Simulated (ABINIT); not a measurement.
# B2W (P-1) in ABINIT: single point with PBEsol

Aim: the single point of B2W with PBEsol.

Everything below comes from runs of ABINIT 10.8.3 (patched build). Logs are shortened: lines on timing, memory, paths and dates and some standing lists are left out, and cuts for length are marked. The log counts tension as positive stress, the text compression.

## (1) The cell of the first run

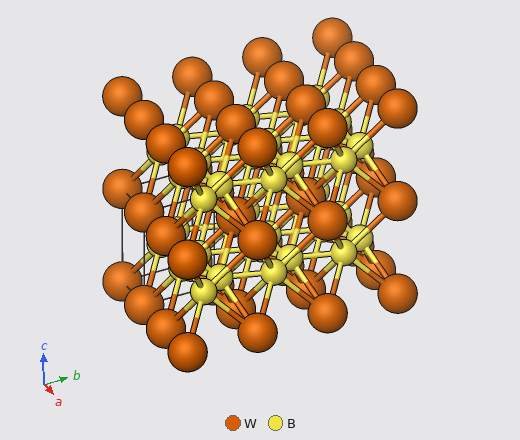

The structure, seen slightly off an axis (tungsten orange, boron yellow).

## (2) Single point, PBEsol (cell strained at random)

run.abi reads:

```
# Pseudopotentials
pp_dirpath "./"
pseudos "W.upf, B.upf"

# Structure
acell 3*1.0 Angstrom
rprim
     2.9964790000     0.0169570000    -0.0050120000
    -1.4835550000     2.6317050000     0.0520890000
    -0.0050610000     0.0578230000     3.0462740000
ntypat 2
znucl 74 5
natom 3
typat 1 2 2
xcart
     0.0000000000     0.0000000000     0.0000000000
     2.8357302668     1.7337314376     2.9048088901
     0.0137178366     3.3807839729     2.9407773072
chkprim 0
chksymtnons 0
tolsym 1.0e-6

# Plane-wave basis
ecut 34.0

# k points
kptopt 1
ngkpt 8 8 7
nshiftk 1
shiftk 0.0 0.0 0.0

# Exchange and correlation
ixc -116133

# Bands and occupations
nband 14
occopt 3
tsmear 0.00183747

# SCF cycle
nstep 100
tolvrs 1.0e-10

# Output
iomode 3
prtwf 0
prtden 0
prteig 0
prtebands 0
```

Potentials or basis: PseudoDojo NC SR PBEsol v0.4 stringent.

On the command line:

```bash
abinit run.abi > log 2>&1
```

run.abo:

```text
.Version 10.8.3 of ABINIT
 Symmetries : space group P-1 (#  2); Bravais aP (primitive triclinic)
================================================================================
 Values of the parameters that define the memory need of the present run
     intxc =       0    ionmov =       0      iscf =       7    lmnmax =       8
     lnmax =       8     mgfft =      32  mpssoang =       4    mqgrid =    3001
     natom =       3  nloc_mem =       1    nspden =       1   nspinor =       1
    nsppol =       1      nsym =       2    n1xccc =    2501    ntypat =       2
    occopt =       3   xclevel =       2
       mpw =        1566          nfft =       28800          nkpt =         226
================================================================================
================================================================================

--------------------------------------------------------------------------------
------------- Echo of variables that govern the present computation ------------
--------------------------------------------------------------------------------
 -outvars: echo values of preprocessed input variables --------
            acell      1.8897261259E+00  1.8897261259E+00  1.8897261259E+00 Bohr
              amu      1.83850000E+02  1.08110000E+01
          chkprim           0
      chksymtnons           0
             ecut      3.40000000E+01 Hartree
                       outvar_i_n : Printing only first  50 k-points.
              ixc     -116133
                       outvar_i_n : Printing only first  50 k-points.
         kptrlatt        8    0    0      0    8    0      0    0    7
          kptrlen      4.03036793E+01
            natom           3
            nband          14
            ngfft          30      30      32
             nkpt         226
            nstep         100
             nsym           2
           ntypat           2
                       prtocc : prtvol=0, do not print more k-points.
           occopt           3
           prtden           0
        prtebands           0
           prteig           0
            prtwf           0
            rprim      2.9964790000E+00  1.6957000000E-02 -5.0120000000E-03
                      -1.4835550000E+00  2.6317050000E+00  5.2089000000E-02
                      -5.0610000000E-03  5.7823000000E-02  3.0462740000E+00
          spgroup           2
           tolsym      1.00000000E-06
           tolvrs      1.00000000E-10
           tsmear      1.83747000E-03 Hartree
            typat      1  2  2
                       outvars : Printing only first  50 k-points.
           xangst      0.0000000000E+00  0.0000000000E+00  0.0000000000E+00
                       1.5006038330E+00  9.1745116688E-01  1.5371586667E+00
                       7.2591670331E-03  1.7890338331E+00  1.5561923333E+00
            xcart      0.0000000000E+00  0.0000000000E+00  0.0000000000E+00
                       2.8357302678E+00  1.7337314393E+00  2.9048088921E+00
                       1.3717837595E-02  3.3807839746E+00  2.9407773092E+00
             xred      0.0000000000E+00  0.0000000000E+00  0.0000000000E+00
                       6.6666666658E-01  3.3333333341E-01  5.0000000000E-01
                       3.3333333342E-01  6.6666666659E-01  5.0000000000E-01
            znucl       74.00000    5.00000

================================================================================

 chkinp: Checking input parameters for consistency.

================================================================================
== DATASET  1 ==================================================================

--- !DatasetInfo
iteration_state: {dtset: 1, }
dimensions: {natom: 3, nkpt: 226, mband: 14, nsppol: 1, nspinor: 1, nspden: 1, mpw: 1566, }
cutoff_energies: {ecut:  34.0, pawecutdg:  -1.0, }
electrons: {nelect:   2.00000000E+01, charge:   0.00000000E+00, occopt:   3.00000000E+00, tsmear:   1.83747000E-03, }
meta: {optdriver: 0, ionmov: 0, optcell: 0, iscf: 7, paral_kgb: 0, }
...

 Real(R)+Recip(G) space primitive vectors, cartesian coordinates (Bohr,Bohr^-1):
 R(1)=  5.6625247  0.0320441 -0.0094713  G(1)=  0.1760353  0.0992668 -0.0015918
 R(2)= -2.8035126  4.9732017  0.0984339  G(2)= -0.0011410  0.2005098 -0.0038079
 R(3)= -0.0095639  0.1092696  5.7566236  G(3)=  0.0003091 -0.0032652  0.1737754
 Unit cell volume ucvol=  1.6257024E+02 bohr^3
 Angles (23,13,12)=  8.80182256E+01  9.01848334E+01  1.19083873E+02 degrees

 getcut: wavevector=  0.0000  0.0000  0.0000  ngfft=  30  30  32
         ecut(hartree)=     34.000   => boxcut(ratio)=   2.00297

--- Pseudopotential description ------------------------------------------------
- pspini: atom type   1  psp file is ./W.upf
12 -116133 3 -1 1396                          pspcod,pspxc,lmax,lloc,mmax
     nproj     2     2     2     2

- pspini: atom type   2  psp file is ./B.upf
12 -116133 1 -1 1534                          pspcod,pspxc,lmax,lloc,mmax
     nproj     2     2     0     0

   3.58335207E+02                                ecore*ucvol(ha*bohr**3)
--------------------------------------------------------------------------------

================================================================================

--- !BeginCycle
iteration_state: {dtset: 1, }
solver: {iscf: 7, nstep: 100, nline: 4, wfoptalg: 0, }
tolerances: {tolvrs: 1.00E-10, }
...

     iter   Etot(hartree)      deltaE(h)  residm     vres2
 ETOT  1  -81.550786229351    -8.155E+01 1.812E-01 5.578E+02
 ETOT  2  -81.570769472350    -1.998E-02 1.190E-01 5.625E+02
 ETOT  3  -81.708331212655    -1.376E-01 3.100E-01 5.747E-01
 ETOT  4  -81.708568785724    -2.376E-04 1.723E-02 5.836E-02
 ETOT  5  -81.708582977524    -1.419E-05 1.124E-02 1.588E-03
 ETOT  6  -81.708583334529    -3.570E-07 1.327E-02 8.729E-05
 ETOT  7  -81.708583356332    -2.180E-08 4.890E-03 1.488E-06
 ETOT  8  -81.708583356705    -3.737E-10 5.054E-03 1.081E-08
 ETOT  9  -81.708583356709    -3.709E-12 5.022E-03 2.771E-10
 ETOT 10  -81.708583356708     4.263E-13 4.393E-03 8.833E-12

 At SCF step   10       vres2   =  8.83E-12 < tolvrs=  1.00E-10 =>converged.

 Cartesian components of stress tensor (hartree/bohr^3)
  sigma(1 1)= -9.81829899E-04  sigma(3 2)=  2.75993131E-04
  sigma(2 2)= -7.64132614E-04  sigma(3 1)= -3.48157069E-05
  sigma(3 3)= -1.42751519E-03  sigma(2 1)=  8.13877022E-05

--- !ResultsGS
iteration_state: {dtset: 1, }
comment   : Summary of ground state results
lattice_vectors:
- [  5.6625247,   0.0320441,  -0.0094713, ]
- [ -2.8035126,   4.9732017,   0.0984339, ]
- [ -0.0095639,   0.1092696,   5.7566236, ]
lattice_lengths: [   5.66262,    5.70983,    5.75767, ]
lattice_angles: [ 88.018,  90.185, 119.084, ] # degrees, (23, 13, 12)
lattice_volume:   1.6257024E+02
convergence: {deltae:  4.263E-13, res2:  8.833E-12, residm:  4.393E-03, diffor: null, }
etotal    :  -8.17085834E+01
entropy   :   0.00000000E+00
fermie    :   7.27999110E-01
cartesian_stress_tensor: # hartree/bohr^3
- [ -9.81829899E-04,   8.13877022E-05,  -3.48157069E-05, ]
- [  8.13877022E-05,  -7.64132614E-04,   2.75993131E-04, ]
- [ -3.48157069E-05,   2.75993131E-04,  -1.42751519E-03, ]
pressure_GPa:   3.1122E+01
xred      :
- [  0.0000E+00,   0.0000E+00,   0.0000E+00,  W]
- [  6.6667E-01,   3.3333E-01,   5.0000E-01,  B]
- [  3.3333E-01,   6.6667E-01,   5.0000E-01,  B]
cartesian_forces: # hartree/bohr
- [ -0.00000000E+00,  -0.00000000E+00,  -0.00000000E+00, ]
- [  7.76719322E-05,  -9.22020247E-04,  -5.23897030E-04, ]
- [ -7.76719322E-05,   9.22020247E-04,   5.23897030E-04, ]
force_length_stats: {min:   0.00000000E+00, max:   1.06330728E-03, mean:   7.08871517E-04, }
...

 Integrated electronic density in atomic spheres:
 ------------------------------------------------
 Atom  Sphere_radius  Integrated_density
    1        2.00000         10.33981989
    2        2.00000          3.04050392
    3        2.00000          3.04050392
================================================================================

 ----iterations are completed or convergence reached----

 Mean square residual over all n,k,spin=   69.324E-07; max=  43.933E-04
 reduced coordinates (array xred) for    3 atoms
       0.000000000000      0.000000000000      0.000000000000
       0.666666666584      0.333333333413      0.500000000005
       0.333333333416      0.666666666587      0.499999999995
 rms dE/dt=  2.7268E-03; max dE/dt=  4.8547E-03; dE/dt below (all hartree)
    1       0.000000000000      0.000000000000      0.000000000000
    2      -0.000415235924      0.004854716151      0.003117369649
    3       0.000415235924     -0.004854716151     -0.003117369649

 cartesian coordinates (angstrom) at end:
    1      0.00000000000000     0.00000000000000     0.00000000000000
    2      1.50060383296687     0.91745116687526     1.53715866668567
    3      0.00725916703313     1.78903383312474     1.55619233331433

 cartesian forces (hartree/bohr) at end:
    1     -0.00000000000000    -0.00000000000000    -0.00000000000000
    2      0.00007767193215    -0.00092202024740    -0.00052389702991
    3     -0.00007767193215     0.00092202024740     0.00052389702991
 frms,max,avg= 5.0124786E-04 9.2202025E-04   0.000E+00  0.000E+00  0.000E+00 h/b

 cartesian forces (eV/Angstrom) at end:
    1     -0.00000000000000    -0.00000000000000    -0.00000000000000
    2      0.00399405133887    -0.04741218740861    -0.02693986844071
    3     -0.00399405133887     0.04741218740861     0.02693986844071
 frms,max,avg= 2.5775201E-02 4.7412187E-02   0.000E+00  0.000E+00  0.000E+00 e/A
 length scales=  1.889726125908  1.889726125908  1.889726125908 bohr
              =  1.000000000000  1.000000000000  1.000000000000 angstroms
 Fermi (or HOMO) energy (hartree) =   0.72800   Average Vxc (hartree)=  -0.53130
 Eigenvalues (hartree) for nkpt= 226  k points:
 kpt#   1, nband= 14, wtk=  0.00223, kpt=  0.0000  0.0000  0.0000 (reduced coord)
  -2.03673   -0.72595   -0.71720   -0.71617    0.10850    0.48777    0.49532    0.49906
   0.58905    0.73428    0.73849    0.84590    0.84698    0.85565
      occupation numbers for kpt#   1
   2.00000    2.00000    2.00000    2.00000    2.00000    2.00000    2.00000    2.00000
   2.00000    0.06352    0.00662    0.00000    0.00000    0.00000
 prteigrs : prtvol=0 or 1, do not print more k-points.

--- !EnergyTerms
iteration_state     : {dtset: 1, }
comment             : Components of total free energy in Hartree
kinetic             :  2.50783267455503E+01
hartree             :  8.89557536053346E+00
xc                  : -1.91600452954835E+01
Ewald energy        : -6.75622274319770E+01
psp_core            :  2.20418702595628E+00
local_psp           : -4.38456025257770E+01
non_local_psp       :  1.26816032000629E+01
internal            : -8.17081829211346E+01
'-kT*entropy'       : -4.00435573874075E-04
total_energy        : -8.17085833567085E+01
total_energy_eV     : -2.22340382133133E+03
band_energy         : -2.91979033148535E+00
...

 Cartesian components of stress tensor (hartree/bohr^3)
  sigma(1 1)= -9.81829899E-04  sigma(3 2)=  2.75993131E-04
  sigma(2 2)= -7.64132614E-04  sigma(3 1)= -3.48157069E-05
  sigma(3 3)= -1.42751519E-03  sigma(2 1)=  8.13877022E-05

-Cartesian components of stress tensor (GPa)         [Pressure=  3.1122E+01 GPa]
- sigma(1 1)= -2.88864329E+01  sigma(3 2)=  8.11999826E+00
- sigma(2 2)= -2.24815577E+01  sigma(3 1)= -1.02431346E+00
- sigma(3 3)= -4.19989468E+01  sigma(2 1)=  2.39450887E+00

== END DATASET(S) ==============================================================
================================================================================

 -outvars: echo values of variables after computation  --------
            acell      1.8897261259E+00  1.8897261259E+00  1.8897261259E+00 Bohr
           etotal     -8.1708583357E+01
            fcart     -0.0000000000E+00 -0.0000000000E+00 -0.0000000000E+00
                       7.7671932153E-05 -9.2202024740E-04 -5.2389702991E-04
                      -7.7671932153E-05  9.2202024740E-04  5.2389702991E-04
            rprim      2.9964790000E+00  1.6957000000E-02 -5.0120000000E-03
                      -1.4835550000E+00  2.6317050000E+00  5.2089000000E-02
                      -5.0610000000E-03  5.7823000000E-02  3.0462740000E+00
           strten     -9.8182989940E-04 -7.6413261429E-04 -1.4275151883E-03
                       2.7599313100E-04 -3.4815706947E-05  8.1387702223E-05
           xangst      0.0000000000E+00  0.0000000000E+00  0.0000000000E+00
                       1.5006038330E+00  9.1745116688E-01  1.5371586667E+00
                       7.2591670331E-03  1.7890338331E+00  1.5561923333E+00
             xred      0.0000000000E+00  0.0000000000E+00  0.0000000000E+00
                       6.6666666658E-01  3.3333333341E-01  5.0000000000E-01
                       3.3333333342E-01  6.6666666659E-01  5.0000000000E-01
 Calculation completed.
```

Run time: 2.7 min. Hardware: 1 thread of Arm Neoverse V1, shared host; peak memory 0.13 GiB.

What came out:

```yaml
Free_energy: -2223.4038 eV
Pressure: 31.1 GPa
Largest_force: 0.055 eV/Å
Band_gap_on_the_k_mesh: none (metal or under the smearing width)
Valence_electrons_inside_the_program's_atomic_spheres: W 10.34; B 3.04
```

Forces in eV/Å, atoms in the order of the input:
```
W    0.000  0.000  0.000
B    0.004 -0.047 -0.027
B   -0.004  0.047  0.027
```

Stress tensor (GPa, compression positive):
```
28.89 -2.39  1.02
-2.39 22.48 -8.12
 1.02 -8.12 42.00
```
